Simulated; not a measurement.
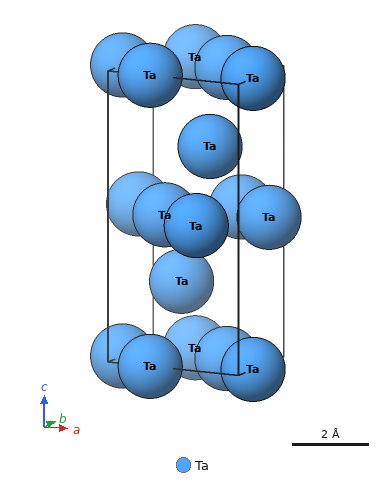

We look at a spheres-only model of the crystal slightly off an axis. The conventional unit cell is outlined; an atom on or near a face, edge or corner is repeated at each equivalent position.

Ta, space group P6_322 (No. 182), a = 4.82 Å, b = 4.82 Å, c = 7.73 Å, α = 90.00°, β = 90.00°, γ = 120.00°.

Run with DFT r2SCAN, scalar-relativistic, plane waves, PAW and these settings: plane-wave cutoff 500 eV, k-points on a 12×12×6 grid, Gaussian smearing of 0.15 eV, no spin polarisation.

> Predict the gap.

No gap: in this calculation bands cross the Fermi level.

> Would the cell expand or shrink if it could?

The computed pressure is 27.7 GPa (compressed: it would expand). The stress isn't hydrostatic: its largest component is 28.3 GPa in size.

Origin of the cell: a structure listed in the Materials Project. The cell was then strained or its atoms displaced on purpose. A calculation with the program used it as input.

At this level of theory the run's own cell isn't at rest (compressed, at 28 GPa and forces up to 0.8 eV/Å), so its distances can differ from those at equilibrium, the more so the softer the solid.

Run time: the r2SCAN single point behind this (8 atoms in its input) took 25 s (wall time) on 2 threads of Intel Xeon 6975P-C (Granite Rapids), with a peak memory of 1.1 GiB. Command: `dft run input.yaml --threads 2 --pin off --max-ram 5120MiB --backend cpu --events-out ev --progress --plain --runs-dir out`. The host was shared with other jobs. The program was a development build.
